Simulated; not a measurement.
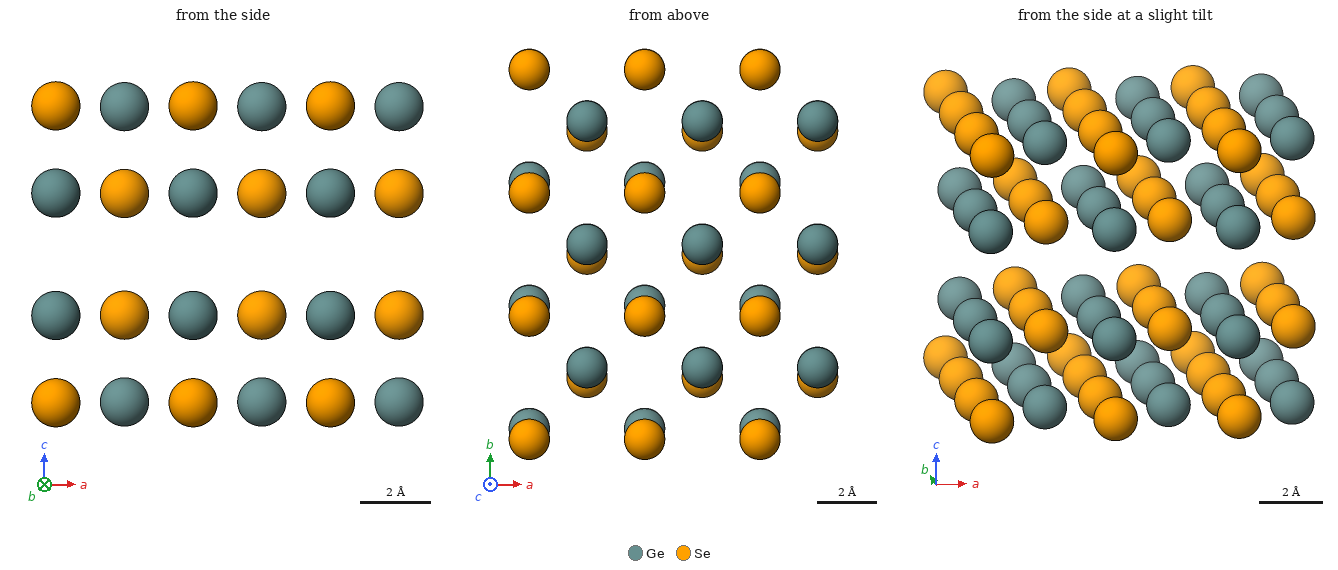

A spheres-only picture of a periodic slab, seen from the side, from above and from the side at a slight tilt. The surface normal points up in side views; the vacuum is left out. 3×3 cells are drawn in the plane, with atoms at the edges repeated.

The cell holds 4 Ge, 4 Se.

Q: What is exposed at the top and at the bottom?

A: The top face ends in Ge and Se, the bottom face in Ge and Se. The two faces are alike.

Q: What is the slab's thickness, atom centre to atom centre?

A: About 9 Å from the lowest to the highest atom.

Q: Count the planes and say what each contains, starting at the top.

A: Four planes: GeSe / GeSe / GeSe / GeSe.

The starting point was a structure based on an entry of the Crystallography Open Database, from which, or from its relaxed cell, a slab was cut. The atoms were relaxed in a fixed cell with the program, DFT PBE+D3(BJ), scalar-relativistic, plane waves, PAW.

Timing: the PBE+D3(BJ) relaxation behind this (8 atoms in its input) took 88 s of wall time on 4 threads of Intel Xeon 6975P-C (Granite Rapids), with a peak memory of 2.5 GiB. The host was shared with other jobs. The program was a development build.
